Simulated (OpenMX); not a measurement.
The calculation's input:

```
System.CurrrentDirectory             ./
System.Name                          AlSb
DATA.PATH                            ./DFT_DATA13
level.of.stdout                      1
level.of.fileout                     1
Species.Number                       2
<Definition.of.Atomic.Species
  Sb  Sb7.0-s3p2d2           Sb_CA13
  Al  Al7.0-s2p2d1           Al_CA13
Definition.of.Atomic.Species>

Atoms.Number                         2
Atoms.SpeciesAndCoordinates.Unit     FRAC
<Atoms.SpeciesAndCoordinates
    1  Sb    0.0000000000    0.0000000000    0.0000000000   7.500  7.500
    2  Al    0.2500000000    0.2500000000    0.2500000000   1.500  1.500
Atoms.SpeciesAndCoordinates>

Atoms.UnitVectors.Unit               Ang
<Atoms.UnitVectors
     0.0000000000    3.0630000000    3.0630000000
     3.0630000000    0.0000000000    3.0630000000
     3.0630000000    3.0630000000    0.0000000000
Atoms.UnitVectors>

scf.XcType                           LDA
scf.SpinPolarization                 off
scf.ElectronicTemperature            580.226
scf.energycutoff                     500.0
scf.maxIter                          100
scf.EigenvalueSolver                 band
scf.Kgrid                            9 9 9
scf.Mixing.Type                      rmm-diisk
scf.Init.Mixing.Weight               0.05
scf.Min.Mixing.Weight                0.001
scf.Max.Mixing.Weight                0.3
scf.Mixing.History                   25
scf.Mixing.StartPulay                8
scf.criterion                        1.0e-8
scf.stress.tensor                    on
MD.Type                              nomd
```

Launched as:

```sh
openmx AlSb.dat -nt 1 > AlSb.std
```

Below, planes, directions and counts refer to the conventional cell (a = 6.13 Å, b = 6.13 Å, c = 6.13 Å, α = 90.00°, β = 90.00°, γ = 90.00°).

Space group F-43m.

The calculation used OpenMX Kohn-Sham DFT of a periodic cell, LDA, OpenMX 2013 LDA set (OpenMX 3.8.5).

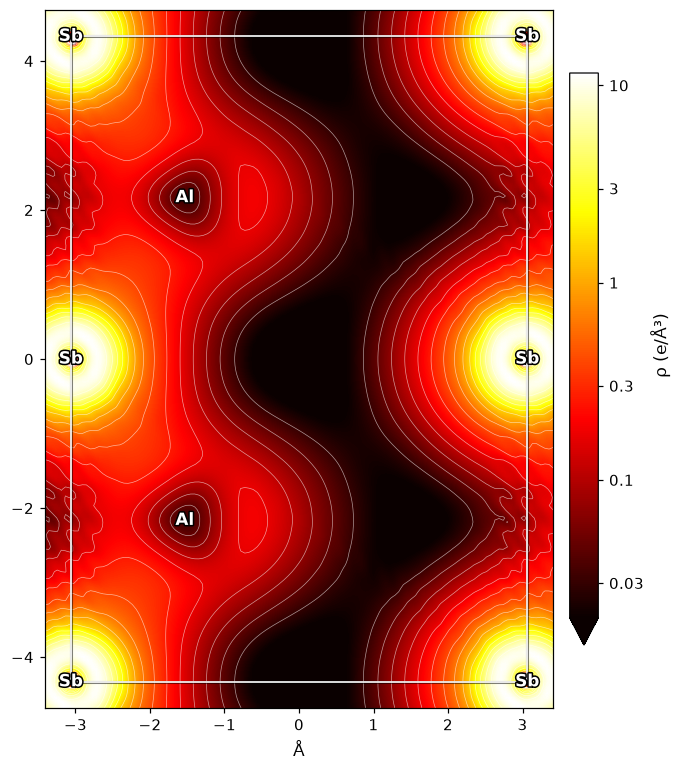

AlSb. Valence electron density on the (011) plane of the conventional cell.

In a pseudopotential calculation such maps are meaningful between the atoms, not at the nuclei.

Q: What does the map show?

A: The plane passes through Sb and Al nuclei.
Al–Sb (2.65 Å): ρ is about 0.39 e/Å³ halfway.
Between the atoms the lowest density in this plane is 0.01 e/Å³.

Q: Metal or insulator at this level of theory?

A: It is gapped, with a Kohn–Sham gap of 1.3 eV on the k-point mesh, an upper bound to the gap of this method.

Timing: the LDA single point behind this (2 atoms in its input) needed 82 s (wall time) on one thread of Arm Neoverse N1. The host was shared with other jobs, which can slow a run.
